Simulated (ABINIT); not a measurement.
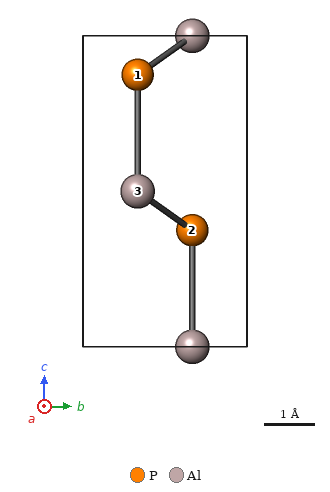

**Figure 1.** The starting structure (ball-and-stick view of the cell of the calculation, along the a axis; atoms are numbered from 1 in the order of the input). Near neighbours in the crystal (not all of them lie inside the picture): P has 4 Al at 2.37 to 2.38 Å; Al has 4 P at 2.37 to 2.38 Å.

## Geometry relaxation of AlP (part 1 of 2)

AlP (4 atoms in the cell), computed with Kohn-Sham DFT of a periodic cell, PBEsol, JTH PAW PBE v2.0, no spin polarisation (ABINIT 10.8.3).

The structure derives from a Materials Project entry.

What the program printed:
```
.Version 10.8.3 of ABINIT
 Symmetries : space group P6_3 m c (#186); Bravais hP (primitive hexag.)
================================================================================
 Values of the parameters that define the memory need of the present run
     intxc =       0    ionmov =       2      iscf =      17    lmnmax =       8
     lnmax =       4     mgfft =      54  mpssoang =       2    mqgrid =    3685
     natom =       4  nloc_mem =       2    nspden =       1   nspinor =       1
    nsppol =       1      nsym =      12    n1xccc =       1    ntypat =       2
    occopt =       3   xclevel =       2
       mpw =        3000          nfft =       55296          nkpt =          30
 PAW method is used; the additional fine FFT grid is defined by:
   mgfftf=        75    nfftf =    172800
================================================================================
================================================================================

--------------------------------------------------------------------------------
------------- Echo of variables that govern the present computation ------------
--------------------------------------------------------------------------------
 -outvars: echo values of preprocessed input variables --------
            acell      1.8897261259E+00  1.8897261259E+00  1.8897261259E+00 Bohr
              amu      3.09737620E+01  2.69815390E+01
          chkprim           0
      chksymtnons           0
          dilatmx      1.08000000E+00
             ecut      2.00000000E+01 Hartree
           ecutsm      5.00000000E-01 Hartree
           ionmov           2
              ixc     -116133
         kptrlatt        8    0    0      0    8    0      0    0    4
          kptrlen      4.79343632E+01
            natom           4
            nband          12
            ngfft          32      32      54
          ngfftdg          48      48      75
             nkpt          30
            nstep         100
             nsym          12
            ntime          60
           ntypat           2
           occopt           3
          optcell           2
        pawecutdg      4.00000000E+01 Hartree
         pawxcdev           0
           prtden           0
        prtebands           0
           prteig           0
            prtwf           0
            rprim      3.8634827889E+00  0.0000000000E+00  0.0000000000E+00
                      -1.9317413945E+00  3.3458742423E+00  0.0000000000E+00
                       0.0000000000E+00  0.0000000000E+00  6.3414431500E+00
          spgroup         186
           tolmxf      2.00000000E-04
           tolsym      1.00000000E-06
           tolvrs      1.00000000E-09
           tsmear      1.83746611E-03 Hartree
            typat      1  1  2  2
           useylm           1
           xangst      1.9317413944E+00  1.1152914141E+00  5.5483251967E+00
                      -3.3333246734E-11  2.2305828282E+00  2.3776036217E+00
                       1.9317413944E+00  1.1152914141E+00  3.1711591346E+00
                      -3.3333246734E-11  2.2305828282E+00  4.3755957735E-04
            xcart      3.6504621816E+00  2.1075953232E+00  1.0484815079E+01
                      -6.2990707215E-11  4.2151906465E+00  4.4930196809E+00
                       3.6504621816E+00  2.1075953232E+00  5.9926222660E+00
                      -6.2990707215E-11  4.2151906465E+00  8.2686776496E-04
             xred      6.6666666667E-01  3.3333333333E-01  8.7493100000E-01
                       3.3333333333E-01  6.6666666667E-01  3.7493100000E-01
                       6.6666666667E-01  3.3333333333E-01  5.0006900000E-01
                       3.3333333333E-01  6.6666666667E-01  6.9000000000E-05
            znucl       15.00000   13.00000

================================================================================

 chkinp: Checking input parameters for consistency.

================================================================================
== DATASET  1 ==================================================================

--- !DatasetInfo
iteration_state: {dtset: 1, }
dimensions: {natom: 4, nkpt: 30, mband: 12, nsppol: 1, nspinor: 1, nspden: 1, mpw: 3000, }
cutoff_energies: {ecut:  20.0, pawecutdg:  40.0, }
electrons: {nelect:   1.60000000E+01, charge:   0.00000000E+00, occopt:   3.00000000E+00, tsmear:   1.83746611E-03, }
meta: {optdriver: 0, ionmov: 2, optcell: 2, iscf: 17, paral_kgb: 0, }
...

 Real(R)+Recip(G) space primitive vectors, cartesian coordinates (Bohr,Bohr^-1):
 R(1)=  7.3009244  0.0000000  0.0000000  G(1)=  0.1369690  0.0790791  0.0000000
 R(2)= -3.6504622  6.3227860  0.0000000  G(2)=  0.0000000  0.1581581  0.0000000
 R(3)=  0.0000000  0.0000000 11.9835908  G(3)=  0.0000000  0.0000000  0.0834474
 Unit cell volume ucvol=  5.5318870E+02 bohr^3
 Angles (23,13,12)=  9.00000000E+01  9.00000000E+01  1.20000000E+02 degrees

 Coarse grid specifications (used for wave-functions):

 getcut: wavevector=  0.0000  0.0000  0.0000  ngfft=  32  32  54
         ecut(hartree)=     23.328   => boxcut(ratio)=   2.01590

 Fine grid specifications (used for densities):

 getcut: wavevector=  0.0000  0.0000  0.0000  ngfft=  48  48  75
         ecut(hartree)=     46.656   => boxcut(ratio)=   2.00829

--- Pseudopotential description ------------------------------------------------
- pspini: atom type   1  psp file is ./P.GGA_PBE-JTH.xml
 Pseudopotential format is: paw10
 basis_size (lnmax)=  4 (lmn_size=  8), orbitals=   0   0   1   1
 Spheres core radius: rc_sph= 1.60765221
 Shapefunction is SIN type: shapef(r)=[sin(pi*r/rshp)/(pi*r/rshp)]**2
 Radius for shape functions =  1.60765221
 Compensation charge density is not taken into account in XC energy/potential

- pspini: atom type   2  psp file is ./Al.GGA_PBE-JTH.xml
 Pseudopotential format is: paw10
 basis_size (lnmax)=  4 (lmn_size=  8), orbitals=   0   0   1   1
 Spheres core radius: rc_sph= 1.90363307
 Shapefunction is SIN type: shapef(r)=[sin(pi*r/rshp)/(pi*r/rshp)]**2
 Radius for shape functions =  1.60786206
 Compensation charge density is not taken into account in XC energy/potential

  -1.02653268E+02                                ecore*ucvol(ha*bohr**3)
--------------------------------------------------------------------------------

================================================================================

=== [ionmov= 2] Broyden-Fletcher-Goldfarb-Shanno method (forces)
================================================================================

--- Iteration: ( 1/60) Internal Cycle: (1/1)
--------------------------------------------------------------------------------

---SELF-CONSISTENT-FIELD CONVERGENCE--------------------------------------------

--- !BeginCycle
iteration_state: {dtset: 1, itime: 1, icycle: 1, }
solver: {iscf: 17, nstep: 100, nline: 4, wfoptalg: 10, }
tolerances: {tolvrs: 1.00E-09, }
...

     iter   Etot(hartree)      deltaE(h)  residm     nres2
 ETOT  1  -17.611439326641    -1.761E+01 3.238E-02 7.979E+00
 ETOT  2  -17.607074857267     4.364E-03 3.221E-03 1.026E+00
 ETOT  3  -17.605419091396     1.656E-03 3.150E-03 4.755E-02
 ETOT  4  -17.605490034527    -7.094E-05 1.933E-04 4.104E-03
 ETOT  5  -17.605524958243    -3.492E-05 2.378E-04 1.077E-04
 ETOT  6  -17.605525508912    -5.507E-07 6.019E-05 2.130E-05
 ETOT  7  -17.605525847893    -3.390E-07 5.109E-05 3.560E-07
 ETOT  8  -17.605525851404    -3.511E-09 1.962E-05 2.999E-08
 ETOT  9  -17.605525851595    -1.915E-10 1.618E-05 2.867E-09
 ETOT 10  -17.605525851594     7.923E-13 6.060E-06 2.041E-10

 At SCF step   10       nres2   =  2.04E-10 < tolvrs=  1.00E-09 =>converged.

 Cartesian components of stress tensor (hartree/bohr^3)
  sigma(1 1)= -3.58928145E-06  sigma(3 2)=  0.00000000E+00
  sigma(2 2)= -3.58928144E-06  sigma(3 1)=  0.00000000E+00
  sigma(3 3)= -3.63327884E-06  sigma(2 1)= -5.06653836E-15

--- !ResultsGS
iteration_state: {dtset: 1, itime: 1, icycle: 1, }
comment   : Summary of ground state results
lattice_vectors:
- [  7.3009244,   0.0000000,   0.0000000, ]
- [ -3.6504622,   6.3227860,   0.0000000, ]
- [  0.0000000,   0.0000000,  11.9835908, ]
lattice_lengths: [   7.30092,    7.30092,   11.98359, ]
lattice_angles: [ 90.000,  90.000, 120.000, ] # degrees, (23, 13, 12)
lattice_volume:   5.5318870E+02
convergence: {deltae:  7.923E-13, res2:  2.041E-10, residm:  6.060E-06, diffor: null, }
etotal    :  -1.76055259E+01
entropy   :   0.00000000E+00
fermie    :   2.29812685E-01
cartesian_stress_tensor: # hartree/bohr^3
- [ -3.58928145E-06,  -5.06653836E-15,   0.00000000E+00, ]
- [ -5.06653836E-15,  -3.58928144E-06,   0.00000000E+00, ]
- [  0.00000000E+00,   0.00000000E+00,  -3.63327884E-06, ]
pressure_GPa:   1.0603E-01
xred      :
- [  6.6667E-01,   3.3333E-01,   8.7493E-01,  P]
- [  3.3333E-01,   6.6667E-01,   3.7493E-01,  P]
- [  6.6667E-01,   3.3333E-01,   5.0007E-01, Al]
- [  3.3333E-01,   6.6667E-01,   6.9000E-05, Al]
cartesian_forces: # hartree/bohr
- [ -2.04573637E-29,   1.18110644E-29,  -1.65007701E-05, ]
- [  3.48639578E-29,  -2.01287154E-29,  -1.65007701E-05, ]
- [ -3.16945071E-30,  -8.33428630E-29,   1.65007701E-05, ]
- [ -1.12371434E-29,   9.16605140E-29,   1.65007701E-05, ]
force_length_stats: {min:   1.65007701E-05, max:   1.65007701E-05, mean:   1.65007701E-05, }
...

 Integrated electronic density in atomic spheres:
 ------------------------------------------------
 Atom  Sphere_radius  Integrated_density
    1        1.60765          1.59777992
    2        1.60765          1.58717977
    3        1.90363          0.75895163
    4        1.90363          0.75329271

---OUTPUT-----------------------------------------------------------------------

 Cartesian coordinates (xcart) [bohr]
  3.65046218155820E+00  2.10759532322540E+00  1.04848150791847E+01
 -6.29907072145412E-11  4.21519064645081E+00  4.49301968092777E+00
  3.65046218155820E+00  2.10759532322540E+00  5.99262226602193E+00
 -6.29907072145412E-11  4.21519064645081E+00  8.26867764959376E-04
 Reduced coordinates (xred)
  6.66666666666667E-01  3.33333333333333E-01  8.74931000000000E-01
  3.33333333333333E-01  6.66666666666666E-01  3.74931000000000E-01
  6.66666666666667E-01  3.33333333333333E-01  5.00069000000000E-01
  3.33333333333333E-01  6.66666666666666E-01  6.89999999999929E-05
 Cartesian forces (fcart) [Ha/bohr]; max,rms= 1.65008E-05 9.52672E-06 (free atoms)
 -2.04573636559088E-29  1.18110644132421E-29 -1.65007700944493E-05
  3.48639577797882E-29 -2.01287154084831E-29 -1.65007700944492E-05
 -3.16945070725347E-30 -8.33428629745189E-29  1.65007700944492E-05
 -1.12371434166259E-29  9.16605139697598E-29  1.65007700944492E-05
 Gradient of E wrt nuclear positions in reduced coordinates (gred)
  1.49357664721845E-28 -1.49357664721845E-28  1.97738476639235E-04
 -2.54539118751313E-28  2.54539118751313E-28  1.97738476639235E-04
  2.31399198864830E-29  5.15389124744394E-28 -1.97738476639235E-04
  8.20415341429852E-29 -6.20570578773862E-28 -1.97738476639235E-04
 Scale of Primitive Cell (acell) [bohr]
  1.88972612590778E+00  1.88972612590778E+00  1.88972612590778E+00
 Real space primitive translations (rprimd) [bohr]
  7.30092436317939E+00  0.00000000000000E+00  0.00000000000000E+00
 -3.65046218168418E+00  6.32278596967621E+00  0.00000000000000E+00
  0.00000000000000E+00  0.00000000000000E+00  1.19835907965139E+01
 Unitary Cell Volume (ucvol) [Bohr^3]=  5.53188700910217E+02
 Angles (23,13,12)= [degrees]
  9.00000000000000E+01  9.00000000000000E+01  1.20000000000430E+02
 Lengths [Bohr]
  7.30092436317939E+00  7.30092436327352E+00  1.19835907965139E+01
 Stress tensor in cartesian coordinates (strten) [Ha/bohr^3]
 -3.58928144852705E-06 -5.06653836115630E-15  0.00000000000000E+00
 -5.06653836115630E-15 -3.58928144272120E-06  0.00000000000000E+00
  0.00000000000000E+00  0.00000000000000E+00 -3.63327884161702E-06
 Total energy (etotal) [Ha]= -1.76055258515945E+01

--- Iteration: ( 2/60) Internal Cycle: (1/1)
--------------------------------------------------------------------------------

---SELF-CONSISTENT-FIELD CONVERGENCE--------------------------------------------

--- !BeginCycle
iteration_state: {dtset: 1, itime: 2, icycle: 1, }
solver: {iscf: 17, nstep: 100, nline: 4, wfoptalg: 10, }
tolerances: {tolvrs: 1.00E-09, }
...

     iter   Etot(hartree)      deltaE(h)  residm     nres2
 ETOT  1  -17.605526432797    -1.761E+01 2.852E-06 3.192E-05
 ETOT  2  -17.605526429124     3.673E-09 5.682E-07 1.620E-06
 ETOT  3  -17.605526430090    -9.656E-10 4.676E-07 2.702E-07
 ETOT  4  -17.605526431217    -1.127E-09 1.736E-07 1.602E-08
 ETOT  5  -17.605526431404    -1.871E-10 1.439E-07 2.055E-09
 ETOT  6  -17.605526431435    -3.158E-11 5.323E-08 5.001E-11

 At SCF step    6       nres2   =  5.00E-11 < tolvrs=  1.00E-09 =>converged.

 Cartesian components of stress tensor (hartree/bohr^3)
  sigma(1 1)= -2.61909524E-06  sigma(3 2)=  0.00000000E+00
  sigma(2 2)= -2.61909524E-06  sigma(3 1)=  0.00000000E+00
  sigma(3 3)= -2.68530551E-06  sigma(2 1)= -5.04875055E-15

--- !ResultsGS
iteration_state: {dtset: 1, itime: 2, icycle: 1, }
comment   : Summary of ground state results
lattice_vectors:
- [  7.3017105,   0.0000000,   0.0000000, ]
- [ -3.6508553,   6.3234668,   0.0000000, ]
- [  0.0000000,   0.0000000,  11.9848970, ]
lattice_lengths: [   7.30171,    7.30171,   11.98490, ]
lattice_angles: [ 90.000,  90.000, 120.000, ] # degrees, (23, 13, 12)
lattice_volume:   5.5336815E+02
convergence: {deltae: -3.158E-11, res2:  5.001E-11, residm:  5.323E-08, diffor: null, }
etotal    :  -1.76055264E+01
entropy   :   0.00000000E+00
fermie    :   2.29699073E-01
cartesian_stress_tensor: # hartree/bohr^3
- [ -2.61909524E-06,  -5.04875055E-15,   0.00000000E+00, ]
- [ -5.04875055E-15,  -2.61909524E-06,   0.00000000E+00, ]
- [  0.00000000E+00,   0.00000000E+00,  -2.68530551E-06, ]
pressure_GPa:   7.7706E-02
xred      :
- [  6.6667E-01,   3.3333E-01,   8.7493E-01,  P]
- [  3.3333E-01,   6.6667E-01,   3.7493E-01,  P]
- [  6.6667E-01,   3.3333E-01,   5.0007E-01, Al]
- [  3.3333E-01,   6.6667E-01,   7.0377E-05, Al]
cartesian_forces: # hartree/bohr
- [ -4.27289588E-29,  -1.79122121E-29,  -1.24758124E-05, ]
- [  5.81063422E-29,  -7.61295003E-29,  -1.24758124E-05, ]
- [ -2.56589829E-29,   5.73960086E-29,   1.24758124E-05, ]
- [  1.02815994E-29,   3.66457037E-29,   1.24758124E-05, ]
force_length_stats: {min:   1.24758124E-05, max:   1.24758124E-05, mean:   1.24758124E-05, }
...

 Integrated electronic density in atomic spheres:
 ------------------------------------------------
 Atom  Sphere_radius  Integrated_density
    1        1.60765          1.59818037
    2        1.60765          1.58757908
    3        1.90363          0.75907211
    4        1.90363          0.75247681

---OUTPUT-----------------------------------------------------------------------
```

Timing: the PBEsol cell relaxation behind this (4 atoms in its input) took 91 s of wall time on one thread of AMD EPYC 7R43 (Zen 3). Launch command: `abinit run.abi > log 2>&1`. The host was shared with other jobs, which can slow a run.
